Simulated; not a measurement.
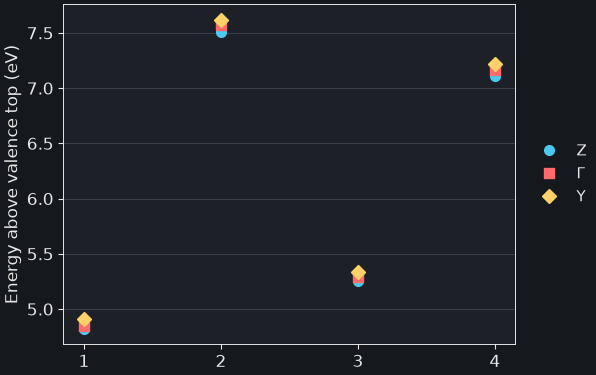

Lowest conduction level at each named k point, counted from the valence-band top at Γ, by several methods on one cell of BaWO4, space group I4_1/a, 12 atoms in the primitive cell, relaxed with r2SCAN; a = 5.644 Å, c = 12.685 Å (tetragonal axes). All runs are without spin-orbit coupling and carry no moments. In reduced coordinates of the cell that was run, Z is (0.5, 0.5, −0.5) and Y is (−0.099, 0.099, 0.5).

**Which column is which method? They are PBE0, PBE, r2SCAN and dielectric-dependent PBE0.**

1 is PBE; 2 is dielectric-dependent PBE0; 3 is r2SCAN; 4 is PBE0.

| method | program | Z (eV) | Γ (eV) | Y (eV) |
| --- | --- | --- | --- | --- |
| PBE | unnamed code | 4.82 | 4.85 | 4.91 |
| r2SCAN | unnamed code | 5.25 | 5.29 | 5.34 |
| PBE0 | unnamed code | 7.11 | 7.16 | 7.22 |
| dielectric-dependent PBE0 | unnamed code | 7.51 | 7.57 | 7.62 |

**Does PBE0 shift these levels rigidly from PBE?**

The shifts are +2.29 eV at Z, +2.31 eV at Γ and +2.31 eV at Y, and at points that aren't plotted +2.31 eV (X), +2.31 eV (N), +2.31 eV (P) and +2.33 eV (Σ): over the named points that both runs hold, a spread of 0.04 eV on a mean of 2.31 eV, so one shift describes them well.

Settings. PBE: built-in PAW set, 6×6×6 k mesh, 420 eV cutoff, Fermi-Dirac smearing of 0.02 eV. r2SCAN: built-in PAW set, 6×6×6 k mesh, 500 eV cutoff, fixed occupations. PBE0: built-in PAW set, 4×4×4 k mesh, 420 eV cutoff, fixed occupations. dielectric-dependent PBE0: built-in PAW set, 4×4×4 k mesh, 420 eV cutoff, fixed occupations.

These are four of the 6 methods that were run on this cell. Spin-orbit coupling is left out, which matters for W. The cell comes from a database of computed structures, and whether it is the stable form of this composition wasn't checked. r2SCAN, PBE0 and dielectric-dependent PBE0: the PAW data sets were made with another functional. LDA, GGA and most meta-GGA functionals understate gaps. In reduced coordinates of the cell that was run, X is (0, 0, 0.5), N is (0, 0.5, 0), P is (0.25, 0.25, 0.25) and Σ is (−0.299, 0.299, 0.299).

Timing: 4 timed runs behind this (inputs of 12 atoms) took 6.4 s to 4.3 min of wall time each, on 4 threads of AMD EPYC 9R45 (Zen 5). Of these: PBE band structure, 6.4 s; r2SCAN single point, 9 s; PBE0 single point, 3.3 min. Launch command: `dft run input.yaml --threads 4 --pin off --max-ram 7372MiB --backend cpu --events-out ev --progress --plain --runs-dir out`. The times give a sense of scale, and aren't a controlled comparison. The hosts were shared, and the program was a development build.
